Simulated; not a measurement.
```
Al O
1.0
     2.78503    0.00000    0.00000
    -1.39252    2.41191    0.00000
     0.00000    0.00000    7.12327
Al O
2 3
Cartesian
  0.0000 0.0000 1.3619
  0.0000 0.0000 5.7614
  0.0000 1.6079 2.0882
  1.3925 0.8040 0.0000
  0.0000 1.6079 5.0351
```

Space group P-6m2; a structure from a database of computed crystals, not necessarily the ambient phase; changed on purpose from its base cell (shift of Al1 along [0 0 1], its symmetry partners moved alike: -0.037 A in the relaxed cell; c/a of the conventional cell at fixed volume 2.5577); not relaxed (largest force 0.8 eV/Å).

These are results of DFT LDA+D3(BJ), scalar-relativistic, plane waves, PAW, not measurements.

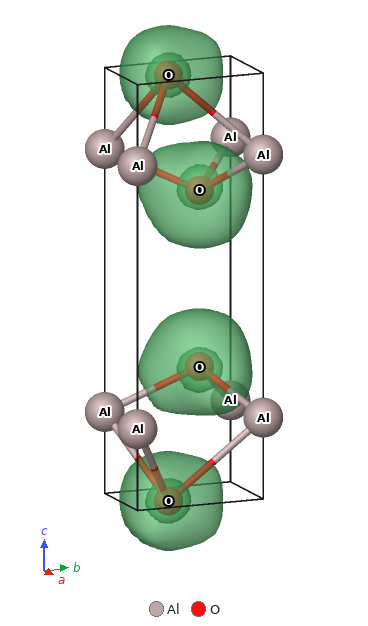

Al2O3. Isosurface of the electron localisation function at 0.7 (green), seen slightly off an axis. Core shells and regions of very low density are left out. Sticks mark near contacts.

In a PAW calculation such maps are meaningful between the atoms, not at the nuclei.

**Identify the bonds, lone pairs and shells in this picture.**

The ELF exceeds this value in two regions on O in which the atom's valence shell and bonds are merged and one region wrapped around O (its valence shell), counted in one cell of 5 atoms. Regions shared between cells count once.

Values along some short contacts:
Al–O (1.76 Å): the ELF peaks at about 0.85 in the valence shell of O, 0.6 Å from its nucleus, and is about 0.80 at the midpoint.

**Does the calculation give a band gap?**

It is gapped, with a Kohn–Sham gap of 5.0 eV at the computed k-points, an upper bound to the gap of this method.

The LDA+D3(BJ) single point behind this (5 atoms in its input) needed 5.2 s of wall time on one thread of Intel Xeon Platinum 8259CL (Skylake/Cascade Lake), with a peak memory of 0.38 GiB. The command was `dft run input.yaml --threads 1 --pin off --max-ram 2048MiB --backend cpu --events-out ev --progress --plain --runs-dir out`. The host was shared with other jobs. The program was a development build.
